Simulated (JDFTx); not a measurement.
## Electronic-structure run of GaN

GaN (2 atoms in the cell), computed with Kohn-Sham DFT of a periodic cell, TASK, SG15-PBE-1.2, no spin polarisation (JDFTx 1.7.0 (patched build)).

The structure derives from a Materials Project entry.

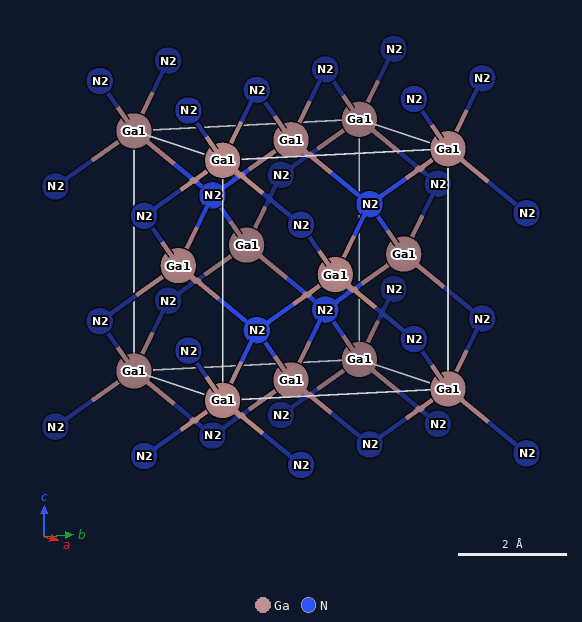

Figure 1. The input geometry (ball-and-stick view of the cell 4 times as large as that of the calculation, set on its symmetry axes, seen slightly off an axis; neighbours outside the cell are drawn fainter; atoms are numbered from 1 in the order of the input).

## Input file
```
lattice \
    0.0000000000     4.2584989699     4.2584989699 \
    4.2584989699     0.0000000000     4.2584989699 \
    4.2584989699     4.2584989699     0.0000000000
coords-type Lattice
ion Ga     0.0000000000     0.0000000000     0.0000000000 1
ion N      0.2500000000     0.2500000000     0.2500000000 1

ion-species pseudo/Ga.upf
ion-species pseudo/N.upf
elec-cutoff 40 320
elec-ex-corr mgga-x-task lda-c-pw
elec-smearing Fermi 0.0018374661
elec-n-bands 15
electronic-minimize nIterations 30 energyDiffThreshold 1e-06
davidson-band-ratio 1.3
forces-output-coords Cartesian
include path.kpoints
symmetries none
fix-electron-density run.$VAR

dump-name bands.$VAR
dump End Ecomponents EigStats BandEigs Kpoints Forces
```

## File path.kpoints
```
kpoint +0.0000000000 +0.0000000000 +0.0000000000 0.020000000000
kpoint +0.0714285714 +0.0000000000 +0.0714285714 0.020000000000
kpoint +0.1428571429 +0.0000000000 +0.1428571429 0.020000000000
kpoint +0.2142857143 +0.0000000000 +0.2142857143 0.020000000000
kpoint +0.2857142857 +0.0000000000 +0.2857142857 0.020000000000
kpoint +0.3571428571 +0.0000000000 +0.3571428571 0.020000000000
kpoint +0.4285714286 +0.0000000000 +0.4285714286 0.020000000000
kpoint +0.5000000000 +0.0000000000 +0.5000000000 0.020000000000
kpoint +0.5000000000 +0.0833333333 +0.5833333333 0.020000000000
kpoint +0.5000000000 +0.1666666667 +0.6666666667 0.020000000000
kpoint +0.5000000000 +0.2500000000 +0.7500000000 0.020000000000
kpoint +0.4375000000 +0.3125000000 +0.7500000000 0.020000000000
kpoint +0.3750000000 +0.3750000000 +0.7500000000 0.020000000000
kpoint +0.3281250000 +0.3281250000 +0.6562500000 0.020000000000
kpoint +0.2812500000 +0.2812500000 +0.5625000000 0.020000000000
kpoint +0.2343750000 +0.2343750000 +0.4687500000 0.020000000000
kpoint +0.1875000000 +0.1875000000 +0.3750000000 0.020000000000
kpoint +0.1406250000 +0.1406250000 +0.2812500000 0.020000000000
kpoint +0.0937500000 +0.0937500000 +0.1875000000 0.020000000000
kpoint +0.0468750000 +0.0468750000 +0.0937500000 0.020000000000
kpoint +0.0000000000 +0.0000000000 +0.0000000000 0.020000000000
kpoint +0.0833333333 +0.0833333333 +0.0833333333 0.020000000000
kpoint +0.1666666667 +0.1666666667 +0.1666666667 0.020000000000
kpoint +0.2500000000 +0.2500000000 +0.2500000000 0.020000000000
kpoint +0.3333333333 +0.3333333333 +0.3333333333 0.020000000000
kpoint +0.4166666667 +0.4166666667 +0.4166666667 0.020000000000
kpoint +0.5000000000 +0.5000000000 +0.5000000000 0.020000000000
kpoint +0.5250000000 +0.4500000000 +0.5250000000 0.020000000000
kpoint +0.5500000000 +0.4000000000 +0.5500000000 0.020000000000
kpoint +0.5750000000 +0.3500000000 +0.5750000000 0.020000000000
kpoint +0.6000000000 +0.3000000000 +0.6000000000 0.020000000000
kpoint +0.6250000000 +0.2500000000 +0.6250000000 0.020000000000
kpoint +0.5625000000 +0.2500000000 +0.6875000000 0.020000000000
kpoint +0.5000000000 +0.2500000000 +0.7500000000 0.020000000000
kpoint +0.5000000000 +0.2916666667 +0.7083333333 0.020000000000
kpoint +0.5000000000 +0.3333333333 +0.6666666667 0.020000000000
kpoint +0.5000000000 +0.3750000000 +0.6250000000 0.020000000000
kpoint +0.5000000000 +0.4166666667 +0.5833333333 0.020000000000
kpoint +0.5000000000 +0.4583333333 +0.5416666667 0.020000000000
kpoint +0.5000000000 +0.5000000000 +0.5000000000 0.020000000000
kpoint +0.4791666667 +0.4791666667 +0.5416666667 0.020000000000
kpoint +0.4583333333 +0.4583333333 +0.5833333333 0.020000000000
kpoint +0.4375000000 +0.4375000000 +0.6250000000 0.020000000000
kpoint +0.4166666667 +0.4166666667 +0.6666666667 0.020000000000
kpoint +0.3958333333 +0.3958333333 +0.7083333333 0.020000000000
kpoint +0.3750000000 +0.3750000000 +0.7500000000 0.020000000000
kpoint +0.6250000000 +0.2500000000 +0.6250000000 0.020000000000
kpoint +0.5833333333 +0.1666666667 +0.5833333333 0.020000000000
kpoint +0.5416666667 +0.0833333333 +0.5416666667 0.020000000000
kpoint +0.5000000000 +0.0000000000 +0.5000000000 0.020000000000
```

Launch command:
```bash
jdftx -c 1 -i bands.in -o bands.out
```

## Log
```
*************** JDFTx 1.7.0 (patched build) ***************

Input parsed successfully to the following command list (including defaults):
[... the input with its defaults ...]

---------- Initializing the Grid ----------
R =
[            0       4.2585       4.2585  ]
[       4.2585            0       4.2585  ]
[       4.2585       4.2585            0  ]
unit cell volume = 154.454
G =
[  -0.737723   0.737723   0.737723  ]
[   0.737723  -0.737723   0.737723  ]
[   0.737723   0.737723  -0.737723  ]
Minimum fftbox size, Smin = [  52  52  52  ]
Chosen fftbox size, S = [  54  54  54  ]

---------- Initializing tighter grid for wavefunction operations ----------
R =
[            0       4.2585       4.2585  ]
[       4.2585            0       4.2585  ]
[       4.2585       4.2585            0  ]
unit cell volume = 154.454
G =
[  -0.737723   0.737723   0.737723  ]
[   0.737723  -0.737723   0.737723  ]
[   0.737723   0.737723  -0.737723  ]
Minimum fftbox size, Smin = [  36  36  36  ]
Chosen fftbox size, S = [  36  36  36  ]

---------- Exchange Correlation functional ----------
Initialized LibXC exchange functional 'TASK exchange of Aschebrock and Kuemmel'
Initialized LibXC correlation functional 'Perdew & Wang'

---------- Setting up pseudopotentials ----------
Width of ionic core gaussian charges (only for fluid interactions / plotting) set to 0

Reading pseudopotential file 'pseudo/Ga.upf':
  'Ga' pseudopotential, 'PBE' functional
  Generated using ONCVPSP code by D. R. Hamann
  13 valence electrons, 0 orbitals, 6 projectors, 602 radial grid points, with lMax = 2
  Core radius for overlap checks: 2.11 bohrs.

Reading pseudopotential file 'pseudo/N.upf':
  'N' pseudopotential, 'PBE' functional
  Generated using ONCVPSP code by D. R. Hamann
  5 valence electrons, 0 orbitals, 4 projectors, 602 radial grid points, with lMax = 1
  Core radius for overlap checks: 1.35 bohrs.

Initialized 2 species with 2 total atoms.

Folded 50 k-points by 1x1x1 to 50 k-points.

---------- Setting up k-points, bands, fillings ----------
No reducable k-points.
Computing the number of bands and number of electrons
Calculating initial fillings.
nElectrons:  18.000000   nBands: 15   nStates: 50

----- Setting up reduced wavefunction bases (one per k-point) -----
average nbasis = 1863.920 , ideal nbasis = 1866.309

---------- Setting up ewald sum ----------
Optimum gaussian width for ewald sums = 1.934137 bohr.
Real space sum over 1331 unit cells with max indices [  5  5  5  ]
Reciprocal space sum over 2197 terms with max indices [  6  6  6  ]

---------- Allocating electronic variables ----------
Reading n from file 'run.n' ... done
Reading tau from file 'run.tau' ... done
Initializing wave functions:  (No orbitals for LCAO)  bandwidth-limited random numbers

----------- Band structure minimization -------------
Minimization will be done independently for each quantum number.

---- Minimization of quantum number:     0  [ +0.0000000 +0.0000000 +0.0000000 ]  0.040000000 ----
BandDavidson: Iter:   0  Eband: +0.540127274414956
BandDavidson: Iter:   1  Eband: +0.446666241423597  dEband: -9.346103e-02
BandDavidson: Iter:   2  Eband: +0.352270767397565  dEband: -9.439547e-02
BandDavidson: Iter:   3  Eband: +0.273931562292713  dEband: -7.833921e-02
[... 804 lines of inner loops ...]
BandDavidson: Iter:  12  Eband: +0.208581779959039  dEband: -1.192723e-06
BandDavidson: Iter:  13  Eband: +0.208581481447514  dEband: -2.985115e-07
BandDavidson: Converged (dEband<1.000000e-06)
	FillingsUpdate:  mu: +0.422250371  nElectrons: 18.000000

Dumping 'bands.eigStats' ...
	eMin: -0.280290 at state 0 ( [ +0.000000 +0.000000 +0.000000 ] spin 0 )
	HOMO: +0.380539 at state 20 ( [ +0.000000 +0.000000 +0.000000 ] spin 0 )
	mu  : +0.422250
	LUMO: +0.461635 at state 20 ( [ +0.000000 +0.000000 +0.000000 ] spin 0 )
	eMax: +1.294764 at state 47 ( [ -0.416667 +0.166667 -0.416667 ] spin 0 )
	HOMO-LUMO gap: +0.081096
	Optical gap  : +0.081096 at state 20 ( [ +0.000000 +0.000000 +0.000000 ] spin 0 )
Done!
```

## Results in brief

```csv
quantity,value
outcome,converged
space group (tolerance 0.01 Å),F-43m (216)
electrons treated,18
gap on the band path,2.21 eV
hardware,"1 thread of Arm Neoverse V1, 24 GiB of memory available, shared host"
wall time,75 s
peak memory,0.08 GiB
```

## Remarks

Points of doubt noted for this run: metagga forces on grid.
